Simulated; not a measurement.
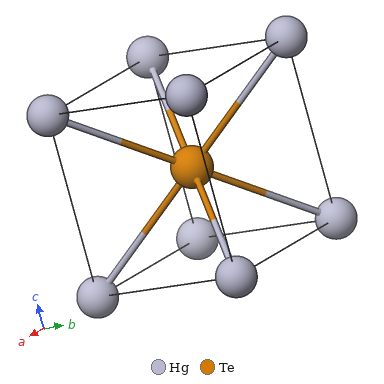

System: HgTe, space group Fm-3m (No. 225). The picture shows the cell.

Structure:
```xyz
2
Lattice="0.0000 3.0771 3.0771 3.0771 0.0000 3.0771 3.0771 3.0771 0.0000" Properties=species:S:1:pos:R:3 pbc="T T T"
Hg    0.0000    0.0000    0.0000
Te    3.0771    3.0771    3.0771
```

Method: all atoms of one element of a crystal moved along a line, all else fixed, by plane-wave density functional theory with PAW datasets, free energies less that of the undisturbed cell, pressure positive in compression; scalar-relativistic. Level: PBE, no spin polarisation.

wave cutoff 520 eV; k mesh 14×14×14; occupations Gaussian; smearing width 0.15 eV; k shift (0, 0, 0) (mesh steps); start as given; moved element Hg; direction (0, 0, 1) (Cartesian unit vector).

The points at displacement −0.375, −0.125, 0.25 and 0.5 follow from computed ones by symmetry.

What does the calculation give for the energy change, force along the direction (sum over moved atoms) and pressure against displacement? The displacement takes the values −0.5000, −0.3750, −0.2500, −0.1250, 0.0000, 0.0625, 0.1250, 0.1875, 0.2500, 0.3125, 0.3750, 0.4375, 0.5000 Å.

The energy rises on both sides of the starting structure, which is therefore the lowest of these points. The energy change is 0.3216 eV/cell at displacement −0.5000 Å and 0.3216 eV/cell at 0.5000 Å; the lowest computed point is at displacement 0.0000 Å (0.0000 eV/cell). The force along the direction (sum over moved atoms) falls from 1.84 eV/Å at displacement −0.5000 Å to −1.84 eV/Å at 0.5000 Å, and changes sign near 0.00 Å. The pressure goes from 4.628 GPa at displacement −0.5000 Å to 4.628 GPa at 0.5000 Å, not monotonically, with a low of −0.254 GPa at 0.0000 Å, and changes sign near −0.13 Å and 0.13 Å.

```csv
displacement (Å),energy change (eV/cell),force along the direction (sum over moved atoms) (eV/Å),pressure (GPa)
-0.5000,0.3216,1.84,4.628
-0.3750,0.1490,1.00,2.236
-0.2500,0.0566,0.51,0.763
-0.1250,0.0128,0.21,-0.012
0.0000,0.0000,0.00,-0.254
0.0625,0.0031,-0.10,-0.194
0.1250,0.0128,-0.21,-0.012
0.1875,0.0300,-0.35,0.302
0.2500,0.0566,-0.51,0.763
0.3125,0.0952,-0.73,1.398
0.3750,0.1490,-1.00,2.236
0.4375,0.2223,-1.36,3.304
0.5000,0.3216,-1.84,4.628
```

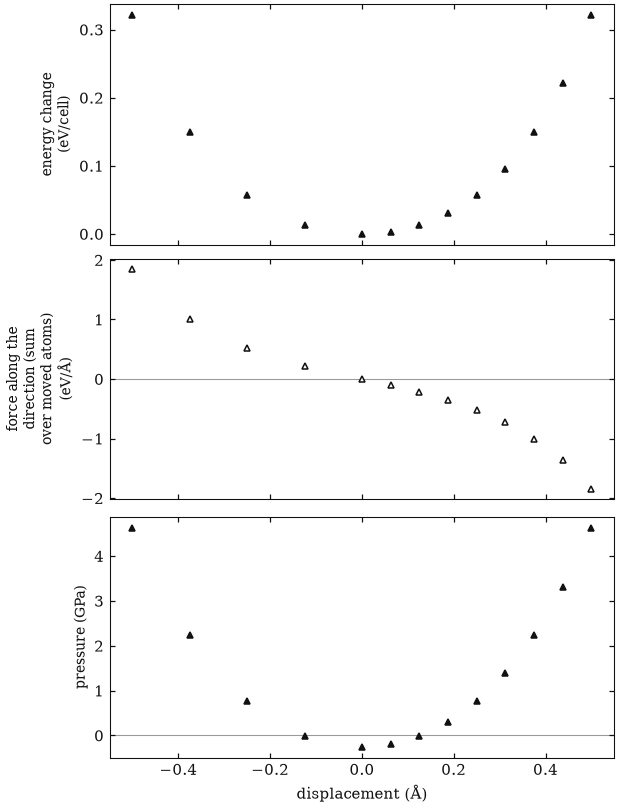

Caveats: reference crystal is not relaxed.

Run times: 9 of the runs behind this (PBE single point; inputs of 2 atoms) took 11 to 46 s of wall time each (median 30 s), on one thread of Intel Xeon at 2.7 GHz. Launch command: `dft run input.yaml --threads 1 --pin off --max-ram 2560MiB --backend cpu --events-out ev --progress --plain --runs-dir out`. The hosts were shared, so the times are rough. The program was a development build.
